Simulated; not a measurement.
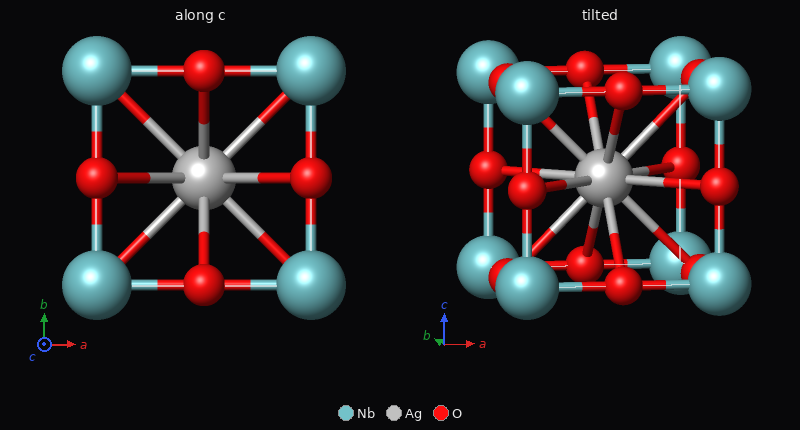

Ball-and-stick representation of a periodic structure, projected along the c axis and slightly off an axis. The parallelepiped is the conventional unit cell.

NbAgO$_{3}$, space group Pm-3m (No. 221), a = 3.96 Å, b = 3.96 Å, c = 3.96 Å, α = 90.00°, β = 90.00°, γ = 90.00°.

All computed values are from DFT r2SCAN, scalar-relativistic, plane waves, PAW. Settings: 500 eV cutoff, Brillouin-zone sampling on an 8×8×8 mesh, Gaussian smearing of 0.02 eV, no spin polarisation.

Classify it as metallic or gapped, with the value.

Answer. A semiconductor at this level, with a gap of 1.81 eV on the k-mesh (the true edges may lie between mesh points, so the gap can be somewhat smaller).

Starting structure: a structure listed in the Materials Project. Earlier steps of the study may have refined or changed the cell and positions. The program was used for an electronic-structure calculation on it.

Cost: the run behind this (5 atoms in its input, 2 SCF iterations) took 10 s of wall time on one thread of AMD EPYC 7R43 (Zen 3). The host was shared, so the time is rough. The program was a development build.
